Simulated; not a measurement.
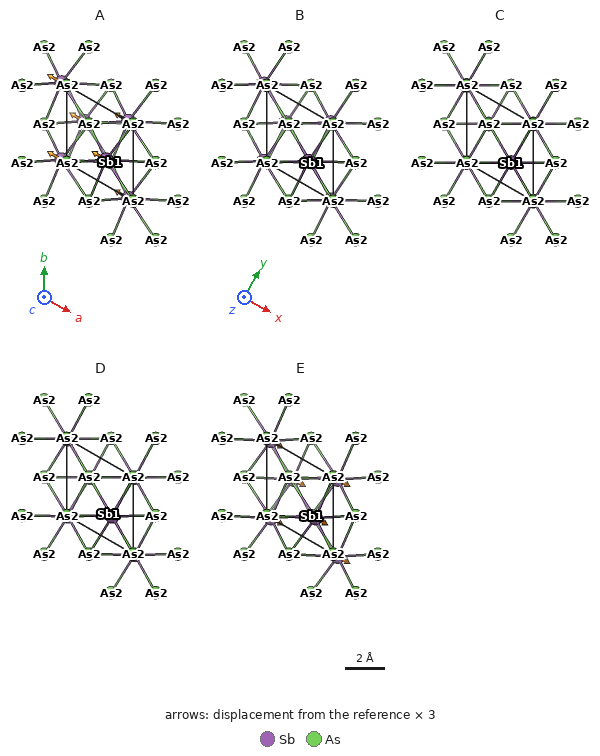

A scan of crystalline SbAs (R-3m) along one coordinate. The picture is a ball-and-stick view of the conventional cell (3 times the calculation's cell), repeated 1 × 1 × 1 with one cell outlined, seen along the c axis. Orange arrows: displacements from the reference. Lengths and directions refer to the drawn axes.

Level of theory: DFT r2SCAN, scalar-relativistic, plane waves, PAW. (plane-wave cutoff 500 eV; k-point mesh 12 × 12 × 12; occupations gaussian; smearing width 0.15 eV; no spin polarisation). Energies (free energies at the smearing named) are counted from the cell as listed in its source, which wasn't relaxed.

Question: What is being scanned?

Answer: The whole Sb sublattice is shifted rigidly, along Cartesian [1 0 0], all else fixed. In the frames the displacement is −0.30 Å (A), −0.15 Å (B), 0.00 Å (C), 0.075 Å (D), 0.2625 Å (E). Their energies are −67.9 meV/cell, −30.9 meV/cell, 0.0 meV/cell, −8.8 meV/cell, −63.8 meV/cell.

Run times: 5 of the runs behind this (r2SCAN single point; inputs of 2 atoms) took 1.7 to 1.8 min of wall time each (median 1.7 min), on one thread of Arm Neoverse V1. The hosts were shared, so the times are rough. The program was a development build.
